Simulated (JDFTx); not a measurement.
Run report: C, band-structure run

System: C (P6₃/mmc, 4 atoms in the cell).
Method: Kohn-Sham DFT of a periodic cell, SCAN, SG15-PBE-1.2, no spin polarisation (JDFTx 1.7.0 (patched build)).

The structure derives from an entry of the Crystallography Open Database.

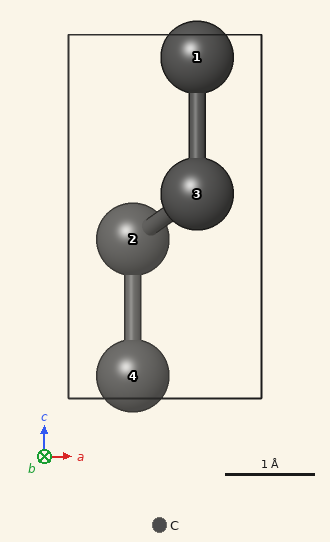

The structure (ball-and-stick view of the cell of the calculation, along the b axis; atoms are numbered from 1 in the order of the input). Near neighbours in the crystal (not all of them lie inside the picture): C has 4 C at 1.54 Å.

**The input**
```
include C.lattice
coords-type Lattice
include C.ionpos

ion-species pseudo/C.upf
elec-cutoff 40 320
elec-ex-corr mgga-x-scan mgga-c-scan
elec-smearing Fermi 0.0018374661
elec-n-bands 14
electronic-minimize nIterations 30 energyDiffThreshold 1e-06
davidson-band-ratio 1.3
forces-output-coords Cartesian
include path.kpoints
symmetries none
fix-electron-density run.$VAR

dump-name bands.$VAR
dump End Ecomponents EigStats BandEigs Kpoints Forces
```

**File C.lattice**
```
lattice \
    4.7660782589    -2.3830391295     0.0000000000 \
    0.0000000000     4.1275448487     0.0000000000 \
    0.0000000000     0.0000000000     7.7830260169
```

**File C.ionpos**
```
ion C      0.6666666667     0.3333333333     0.9375000000 1
ion C      0.3333333333     0.6666666667     0.4375000000 1
ion C      0.6666666667     0.3333333333     0.5625000000 1
ion C      0.3333333333     0.6666666667     0.0625000000 1
```

**File path.kpoints**
```
kpoint +0.0000000000 +0.0000000000 +0.0000000000 0.020000000000
kpoint +0.0833333333 +0.0000000000 +0.0000000000 0.020000000000
kpoint +0.1666666667 +0.0000000000 +0.0000000000 0.020000000000
kpoint +0.2500000000 +0.0000000000 +0.0000000000 0.020000000000
kpoint +0.3333333333 +0.0000000000 +0.0000000000 0.020000000000
kpoint +0.4166666667 +0.0000000000 +0.0000000000 0.020000000000
kpoint +0.5000000000 +0.0000000000 +0.0000000000 0.020000000000
kpoint +0.4444444444 +0.1111111111 +0.0000000000 0.020000000000
kpoint +0.3888888889 +0.2222222222 +0.0000000000 0.020000000000
kpoint +0.3333333333 +0.3333333333 +0.0000000000 0.020000000000
kpoint +0.2916666667 +0.2916666667 +0.0000000000 0.020000000000
kpoint +0.2500000000 +0.2500000000 +0.0000000000 0.020000000000
kpoint +0.2083333333 +0.2083333333 +0.0000000000 0.020000000000
kpoint +0.1666666667 +0.1666666667 +0.0000000000 0.020000000000
kpoint +0.1250000000 +0.1250000000 +0.0000000000 0.020000000000
kpoint +0.0833333333 +0.0833333333 +0.0000000000 0.020000000000
kpoint +0.0416666667 +0.0416666667 +0.0000000000 0.020000000000
kpoint +0.0000000000 +0.0000000000 +0.0000000000 0.020000000000
kpoint +0.0000000000 +0.0000000000 +0.1666666667 0.020000000000
kpoint +0.0000000000 +0.0000000000 +0.3333333333 0.020000000000
kpoint +0.0000000000 +0.0000000000 +0.5000000000 0.020000000000
kpoint +0.0714285714 +0.0000000000 +0.5000000000 0.020000000000
kpoint +0.1428571429 +0.0000000000 +0.5000000000 0.020000000000
kpoint +0.2142857143 +0.0000000000 +0.5000000000 0.020000000000
kpoint +0.2857142857 +0.0000000000 +0.5000000000 0.020000000000
kpoint +0.3571428571 +0.0000000000 +0.5000000000 0.020000000000
kpoint +0.4285714286 +0.0000000000 +0.5000000000 0.020000000000
kpoint +0.5000000000 +0.0000000000 +0.5000000000 0.020000000000
kpoint +0.4583333333 +0.0833333333 +0.5000000000 0.020000000000
kpoint +0.4166666667 +0.1666666667 +0.5000000000 0.020000000000
kpoint +0.3750000000 +0.2500000000 +0.5000000000 0.020000000000
kpoint +0.3333333333 +0.3333333333 +0.5000000000 0.020000000000
kpoint +0.2962962963 +0.2962962963 +0.5000000000 0.020000000000
kpoint +0.2592592593 +0.2592592593 +0.5000000000 0.020000000000
kpoint +0.2222222222 +0.2222222222 +0.5000000000 0.020000000000
kpoint +0.1851851852 +0.1851851852 +0.5000000000 0.020000000000
kpoint +0.1481481481 +0.1481481481 +0.5000000000 0.020000000000
kpoint +0.1111111111 +0.1111111111 +0.5000000000 0.020000000000
kpoint +0.0740740741 +0.0740740741 +0.5000000000 0.020000000000
kpoint +0.0370370370 +0.0370370370 +0.5000000000 0.020000000000
kpoint +0.0000000000 +0.0000000000 +0.5000000000 0.020000000000
kpoint +0.5000000000 +0.0000000000 +0.5000000000 0.020000000000
kpoint +0.5000000000 +0.0000000000 +0.3750000000 0.020000000000
kpoint +0.5000000000 +0.0000000000 +0.2500000000 0.020000000000
kpoint +0.5000000000 +0.0000000000 +0.1250000000 0.020000000000
kpoint +0.5000000000 +0.0000000000 +0.0000000000 0.020000000000
kpoint +0.3333333333 +0.3333333333 +0.0000000000 0.020000000000
kpoint +0.3333333333 +0.3333333333 +0.1666666667 0.020000000000
kpoint +0.3333333333 +0.3333333333 +0.3333333333 0.020000000000
kpoint +0.3333333333 +0.3333333333 +0.5000000000 0.020000000000
```

Hardware: 1 thread of Arm Neoverse V1, 24 GiB of memory available, shared host.

Launched with:
```bash
jdftx -c 1 -i bands.in -o bands.out
```

**What the program printed**
```
*************** JDFTx 1.7.0 (patched build) ***************

Input parsed successfully to the following command list (including defaults):
[... the input with its defaults ...]

---------- Initializing the Grid ----------
R =
[      4.76608     -2.38304            0  ]
[            0      4.12754            0  ]
[            0            0      7.78303  ]
unit cell volume = 153.109
G =
[    1.31831   0.761129         -0  ]
[          0    1.52226          0  ]
[          0         -0   0.807293  ]
Minimum fftbox size, Smin = [  40  40  64  ]
Chosen fftbox size, S = [  40  40  64  ]

---------- Initializing tighter grid for wavefunction operations ----------
R =
[      4.76608     -2.38304            0  ]
[            0      4.12754            0  ]
[            0            0      7.78303  ]
unit cell volume = 153.109
G =
[    1.31831   0.761129         -0  ]
[          0    1.52226          0  ]
[          0         -0   0.807293  ]
Minimum fftbox size, Smin = [  28  28  48  ]
Chosen fftbox size, S = [  28  28  48  ]

---------- Exchange Correlation functional ----------
Initialized LibXC exchange functional 'SCAN exchange of Sun, Ruzsinszky, and Perdew'
Initialized LibXC correlation functional 'SCAN correlation of Sun, Ruzsinszky, and Perdew'

---------- Setting up pseudopotentials ----------
Width of ionic core gaussian charges (only for fluid interactions / plotting) set to 0

Reading pseudopotential file 'pseudo/C.upf':
  'C' pseudopotential, 'PBE' functional
  Generated using ONCVPSP code by D. R. Hamann
  4 valence electrons, 0 orbitals, 4 projectors, 602 radial grid points, with lMax = 1
  Core radius for overlap checks: 1.23 bohrs.

Initialized 1 species with 4 total atoms.

Folded 50 k-points by 1x1x1 to 50 k-points.

---------- Setting up k-points, bands, fillings ----------
No reducable k-points.
Computing the number of bands and number of electrons
Calculating initial fillings.
nElectrons:  16.000000   nBands: 14   nStates: 50

----- Setting up reduced wavefunction bases (one per k-point) -----
average nbasis = 1850.240 , ideal nbasis = 1850.058

---------- Setting up ewald sum ----------
Optimum gaussian width for ewald sums = 1.693950 bohr.
Real space sum over 1089 unit cells with max indices [  5  5  4  ]
Reciprocal space sum over 2873 terms with max indices [  6  6  8  ]

---------- Allocating electronic variables ----------
Reading n from file 'run.n' ... done
Reading tau from file 'run.tau' ... done
Initializing wave functions:  (No orbitals for LCAO)  bandwidth-limited random numbers

----------- Band structure minimization -------------
Minimization will be done independently for each quantum number.

---- Minimization of quantum number:     0  [ +0.0000000 +0.0000000 +0.0000000 ]  0.040000000 ----
BandDavidson: Iter:   0  Eband: +0.460376673363808
BandDavidson: Iter:   1  Eband: +0.327432913740244  dEband: -1.329438e-01
BandDavidson: Iter:   2  Eband: +0.277181446491868  dEband: -5.025147e-02
BandDavidson: Iter:   3  Eband: +0.266183085284679  dEband: -1.099836e-02
[... 968 lines of inner loops ...]
BandDavidson: Iter:  15  Eband: +0.248425075191259  dEband: -1.151175e-06
BandDavidson: Iter:  16  Eband: +0.248424478796652  dEband: -5.963946e-07
BandDavidson: Converged (dEband<1.000000e-06)
	FillingsUpdate:  mu: +0.589120839  nElectrons: 16.000000

Dumping 'bands.eigStats' ...
	eMin: -0.342085 at state 17 ( [ +0.000000 +0.000000 +0.000000 ] spin 0 )
	HOMO: +0.499437 at state 0 ( [ +0.000000 +0.000000 +0.000000 ] spin 0 )
	mu  : +0.589121
	LUMO: +0.638559 at state 9 ( [ +0.333333 +0.333333 +0.000000 ] spin 0 )
	eMax: +1.088232 at state 4 ( [ +0.333333 +0.000000 +0.000000 ] spin 0 )
	HOMO-LUMO gap: +0.139123
	Optical gap  : +0.193252 at state 0 ( [ +0.000000 +0.000000 +0.000000 ] spin 0 )
Done!
```

**Summary**

```tsv
quantity	value
outcome	converged
space group (tolerance 0.01 Å)	P6₃/mmc (194)
electrons treated	16
gap on the band path	3.79 eV
wall time	60 s
peak memory	0.09 GiB
```

**Remarks**

Points of doubt noted for this run: metagga forces on grid.
